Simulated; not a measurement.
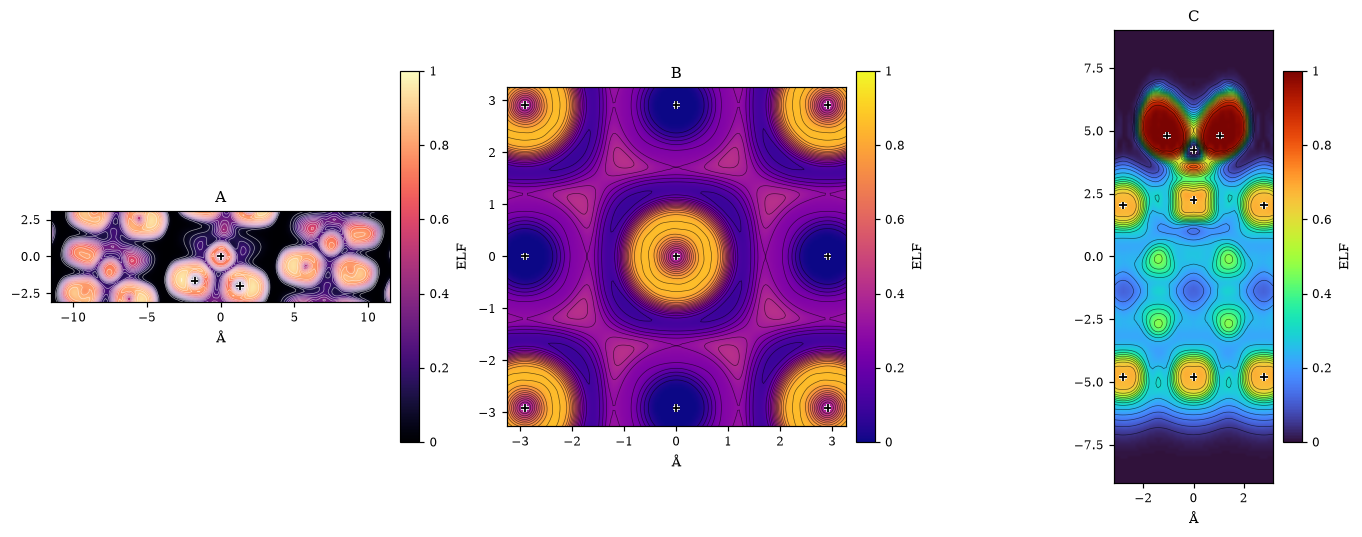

The ELF of 3 systems, each on a plane through atoms (crosses mark nuclei in the plane).

Computed with DFT PBE, scalar-relativistic, plane waves, PAW.

System 1: BH$_{2}$Pt$_{16}$ (slab), the (010) plane of the calculation cell, a cut from vacuum to vacuum. Computed without spin polarisation.

System 2: MoS$_{2}$, the (111) plane of the conventional cell. Space group R3m; computed without spin polarisation.

```
Mo S
1.0
     3.18514    0.00000    0.00000
    -1.59257    2.75841    0.00000
     0.00000    0.00000   22.06718
Mo S
3 6
Direct
  0.00000 0.00000 0.99999
  0.66667 0.33333 0.33332
  0.33333 0.66667 0.66666
  0.66667 0.33333 0.07079
  0.33333 0.66667 0.40413
  0.00000 0.00000 0.73746
  0.33333 0.66667 0.26252
  0.00000 0.00000 0.59585
  0.66667 0.33333 0.92918
```

System 3: YZn, the (010) plane of the conventional cell. Space group Fm-3m; a structure from a database of computed crystals, not necessarily the ambient phase; changed on purpose from its base cell (strained, and its atoms moved where the space group lets them); computed pressure about 3 GPa in this cell; computed without spin polarisation.

```
Y Zn
1.0
     5.82340    0.00000    0.00000
     0.00000    5.82340    0.00000
     0.00000    0.00000    5.82340
Y Zn
4 4
Direct
  0.00000 0.00000 0.00000
  0.50000 0.50000 0.00000
  0.50000 0.00000 0.50000
  0.00000 0.50000 0.50000
  0.50000 0.00000 0.00000
  0.00000 0.50000 0.00000
  0.00000 0.00000 0.50000
  0.50000 0.50000 0.50000
```

Match each panel to its system.

Panel A is system 2, MoS$_{2}$: the plane holds Mo and S. Mo–S (2.41 Å): the ELF peaks at about 0.85 in the valence shell of S, 0.8 Å from its nucleus, and is about 0.45 at the midpoint. Panel B is system 3, YZn: the plane holds Y and Zn. Y–Zn (2.91 Å): the ELF is about 0.15 at the midpoint (no shared electron pair shows on this line). Panel C is system 1, BH$_{2}$Pt$_{16}$: the plane holds Pt, B and H. B–H (1.20 Å): the ELF peaks at about 1 between the atoms; a covalent bond by its length.

Wall-clock times: PBE single point (2 atoms), 6.8 s on one thread (processor not recorded); PBE cell relaxation (3 atoms), 37 s on 8 threads of Intel Xeon Platinum 8259CL (Skylake/Cascade Lake); PBE relaxation (19 atoms), 13 min on 4 threads (processor not recorded). Launch command of the longest: `dft run input.yaml --threads 4 --pin off --max-ram 12288MiB --backend cpu --events-out ev --progress --plain --runs-dir out`. The times give a sense of scale, and aren't a controlled comparison. Some hosts were shared with other jobs. The program was a development build.
